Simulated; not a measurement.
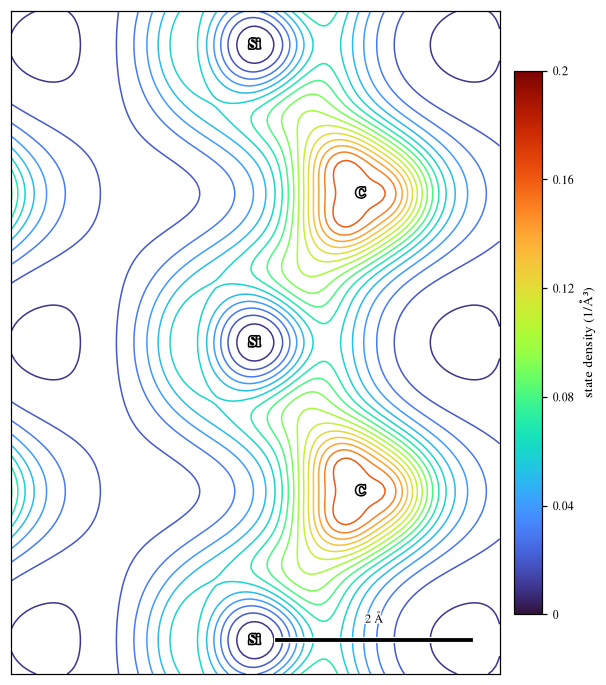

Figure. SiC. Density of the Kohn–Sham states from −8.6 to −5.7 eV about the valence-band maximum (the lower third of the upper valence band), scaled to one electron a cell: a map on the (011) plane of the conventional cell.

Space group F-43m; the calculation finds a residual pressure of about 3 GPa at this fixed cell.

These are results of DFT PBE, scalar-relativistic, plane waves, PAW, not measurements.

The plotted fields are those of the smooth pseudo-waves, so they aren't physical inside the PAW spheres.

```cif
data_structure
_symmetry_space_group_name_H-M 'P 1'
_symmetry_Int_Tables_number 1
_cell_length_a 4.3580
_cell_length_b 4.3580
_cell_length_c 4.3580
_cell_angle_alpha 90.000
_cell_angle_beta 90.000
_cell_angle_gamma 90.000
_cell_volume 82.77
loop_
_atom_site_label
_atom_site_type_symbol
_atom_site_fract_x
_atom_site_fract_y
_atom_site_fract_z
_atom_site_occupancy
Si1 Si 0.50000 0.50000 0.00000 1
Si2 Si 0.00000 0.50000 0.50000 1
Si3 Si 0.00000 0.00000 0.00000 1
Si4 Si 0.50000 0.00000 0.50000 1
C1 C 0.25000 0.75000 0.25000 1
C2 C 0.75000 0.75000 0.75000 1
C3 C 0.75000 0.25000 0.25000 1
C4 C 0.25000 0.25000 0.75000 1
```

**Describe these states.**

Projected on a minimal set of atomic orbitals (Löwdin), they are C 2p (50 %), Si 3s (25 %) and Si 3p (20 %). In space (atomic cells sized by Bader volumes) the density divides as C about 80 % and Si about 20 %. The two measures disagree here: the projection uses a minimal set of atomic orbitals, while the spatial cells share out diffuse density by volume.

Run time: 3 s on 2 threads of Arm Neoverse N1, on a shared host, peak memory 0.3 GiB.
